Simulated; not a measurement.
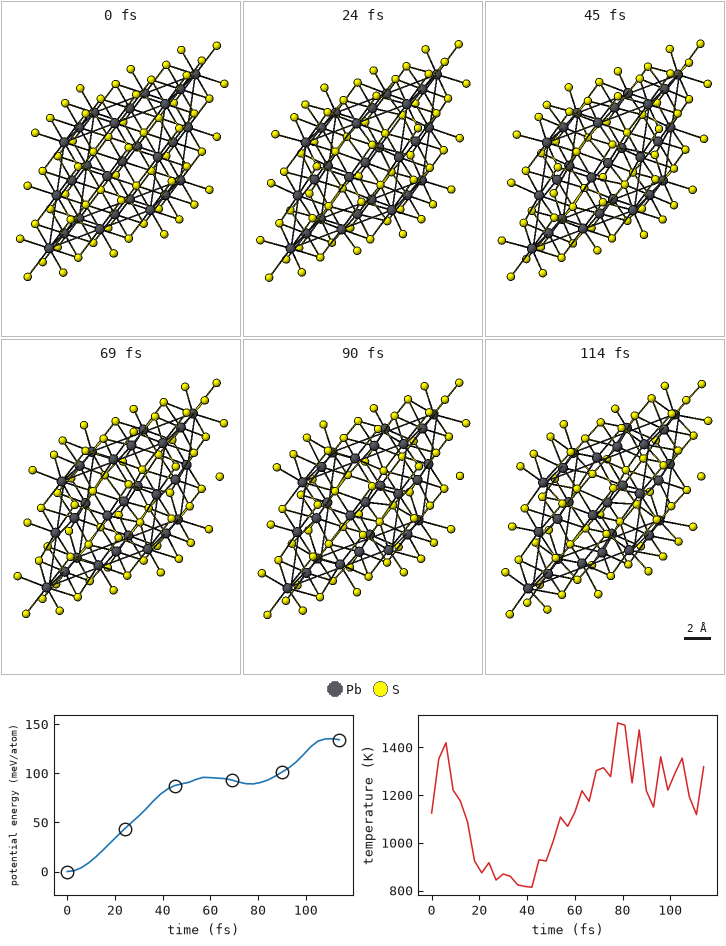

A Born-Oppenheimer molecular dynamics run of a 16-atom cell of PbS (set up in Fm-3m), 114 fs long. Frames and the history of the run. A ball-and-stick model of the reduced simulation cell, seen slightly off an axis. Bonds to atoms that aren't drawn are left out. Lengths and directions refer to the drawn axes.

These are results of DFT PBE+D3(BJ), scalar-relativistic, plane waves, PAW, not measurements. Settings: plane-wave cutoff 420 eV; k-point mesh 2 × 2 × 2; Fermi-Dirac smearing 0.103 eV; volume 1.04 times that of the reference cell; Langevin thermostat (NVT); set temperature 1200 K; time step 3 fs; friction 0.02 per fs.

**What happens in this trajectory?**

In the second half of the run the atoms are, in the root-mean-square, this far from where they began (common drift taken out): S 0.35 Å, Pb 0.21 Å. The run lasts only 114 fs, too short to tell vibration from diffusion. The mean temperature in the second half is 1272 K (standard deviation 120 K). The potential energy still changes at the end, so equilibrium isn't shown. The potential energy in the second half lies on average 106 meV per atom above the first frame. The mean pressure there is 1.1 GPa.

The run took about 7 core-minutes on a shared host.
